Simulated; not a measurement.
Input of the run:

```
crystal:
  lattice:
    - [0.0, 2.9390910331, 2.9390910331]
    - [2.9390910331, 0.0, 2.9390910331]
    - [2.9390910331, 2.9390910331, 0.0]
  atoms:
    - { symbol: In, position: [0.0, 0.0, 0.0] }
    - { symbol: P, position: [0.75, 0.75, 0.75] }
basis:
  ecutwfc: 420
kpoints:
  mp_grid: { grid: [10, 10, 10] }
hamiltonian:
  xc: pbesol
scf:
  occupations: { method: gaussian, width: 0.01 }
  n_extra_bands: 12
output:
  eigenvalues: true
  optics: { e_range: [0, 14], sigma: 0.1, nscf_kmesh: { grid: [18, 18, 18] } }
checkpoint:
  read: start.run
  write: ck
  compress: false
  write_wavefunctions: false
  write_every: 100000
```

Run as:
```bash
dft run input.yaml --threads 1 --pin off --max-ram 3072MiB --backend cpu --events-out ev --progress --plain --runs-dir out
```

What does the optical spectrum look like?

The smallest direct gap is 0.57 eV; Im ε reaches a twentieth of its peak at about 1.0 eV. The most prominent peaks of Im ε lie at 2.5 eV (13), 4.2 eV (33) and 5.5 eV (13). All three diagonal components agree, so the response is isotropic. It absorbs visible light at this level: direct transitions start below the visible range, in the infrared (semilocal gaps are too small, so the true onset lies higher).

Independent particles: no excitons or local fields. Re ε holds only the bands summed; completed, the static electronic values are 12.15.

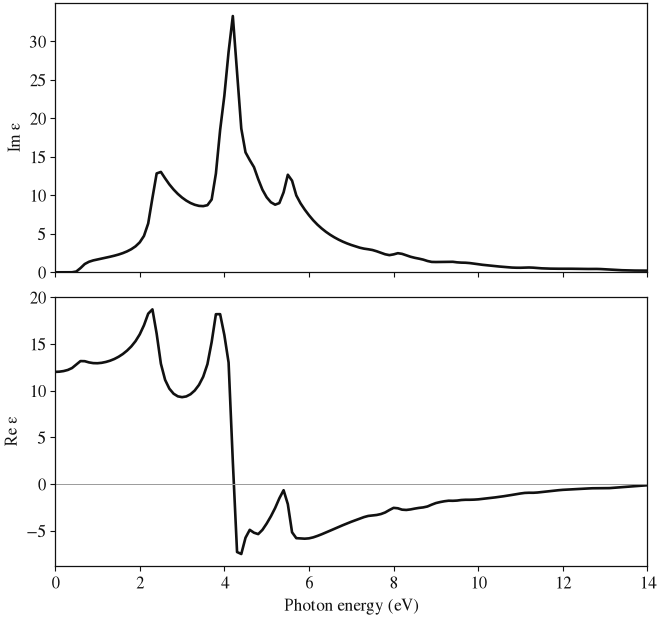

Imaginary and real parts of the dielectric function from interband transitions, 18×18×18 mesh, 0.1 eV broadening.

Time and hardware: the PBEsol single point behind this (2 atoms in its input) took 26 s of wall time on one thread of AMD EPYC 9R45 (Zen 5), with a peak memory of 0.88 GiB. The host was shared, and the program was a development build.
